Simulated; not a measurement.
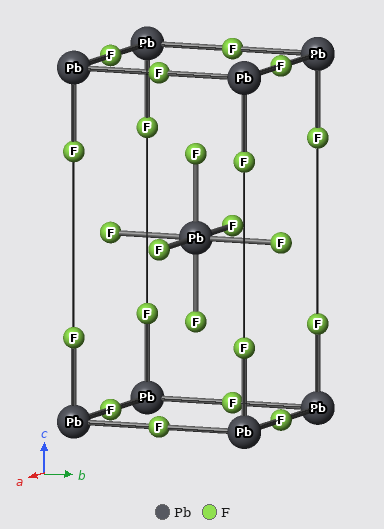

Ball-and-stick representation of a periodic structure, projected slightly off an axis. The lines enclose the conventional unit cell; boundary atoms appear with their images.

The cell is given by a = 4.32 Å, b = 4.32 Å, c = 8.32 Å, α = 90.00°, β = 90.00°, γ = 90.00°.

Q: What is the chemical formula?

A: PbF4. The cell holds 2 Pb, 8 F, counting shared atoms by their share.

Q: Which Bravais lattice does it have?

A: Body-centred tetragonal.

Q: Identify the space group.

A: I4/mmm (No. 139), with Pb on 2a, F on 4e and F on 4c.

Q: Describe the environment of the Pb atoms.

A: Each Pb has six F in a distorted octahedral arrangement at about 2.0 to 2.2 Å.

Q: Is the bonded network molecular, chain-like, layered or three-dimensional?

A: The contacts within bonding distance build PbF4 layers parallel to (001).

The cell started as a structure as deposited in the Crystallography Open Database. Earlier steps of the study may have refined or changed the cell and positions. It was run through an electronic-structure code as a DFT input.

Timing: the PBEsol single point behind this (10 atoms in its input) took 16 s (wall time) on 2 threads of Arm Neoverse V2, with a peak memory of 0.59 GiB. The command was `dft run input.yaml --threads 2 --pin off --max-ram 5120MiB --backend cpu --events-out ev --progress --plain --runs-dir out`. The host was shared, and the program was a development build.
